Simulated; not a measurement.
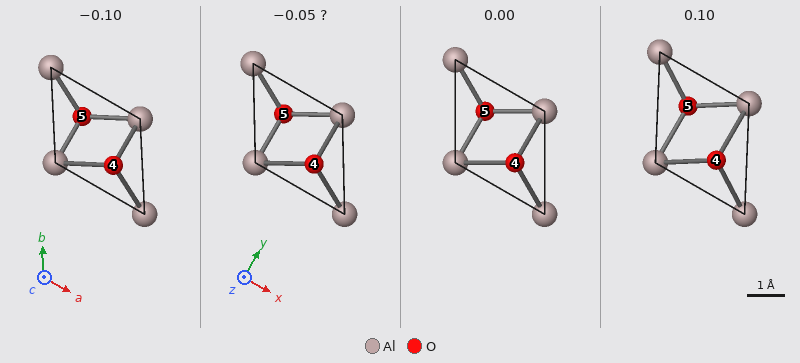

Crystalline Al2O3 (P-6m2): the cell is strained along y alone, with the atoms kept at their fractional coordinates. x, y and z are the Cartesian axes of the input. Style: ball-and-stick. Shown: the cell of the calculation, repeated 1 × 1 × 1 with one cell outlined, along the c axis.

Theory: DFT r2SCAN, scalar-relativistic, plane waves, PAW. Settings: plane-wave cutoff 500 eV; k-point mesh 12 × 12 × 4; occupations gaussian; smearing width 0.05 eV; no spin polarisation. Energies (free energies at the smearing named) are counted from the relaxed crystal.

```csv
strain,E − E(ref) (meV/atom)
−0.100,199.0
−0.075,105.7
−0.050,?
0.000,0.0
0.025,9.4
0.075,76.6
0.100,129.5
```

Question: One row is withheld. What is its energy?

Answer: A straight line between the two neighbours gives 70.5 meV/atom. A cubic through the four nearest rows (−0.100, −0.075, 0.000, 0.025) gives, with Lagrange weights, (−0.3000)(199.0) + (1.0000)(105.7) + (0.5000)(0.0) + (−0.2000)(9.4) = 44.1 meV/atom. The calculation gives 44.4 meV/atom, so the cubic is 0.3 meV/atom too low and the straight line 26.1 meV/atom too high, as the curve bends upwards here.

The whole profile:

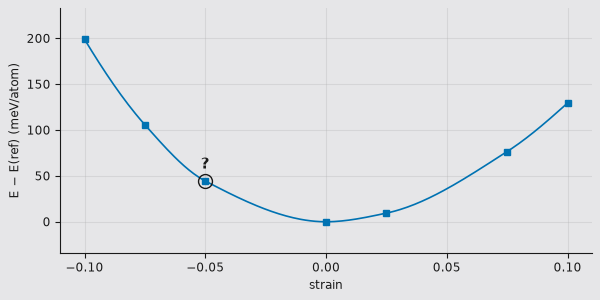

Limits of the set-up: without a dispersion correction the spacing of layers or molecules that only dispersion holds together is unreliable.

Timing: 7 of the runs behind this (r2SCAN single point; inputs of 5 atoms) took 30 to 50 s of wall time each (median 46 s), on one thread of Intel Xeon at 2.5 GHz (Skylake/Cascade Lake). Launch command: `dft run input.yaml --threads 1 --pin off --max-ram 2560MiB --backend cpu --events-out ev --progress --plain --runs-dir out`. The hosts were shared, and the program was a development build.
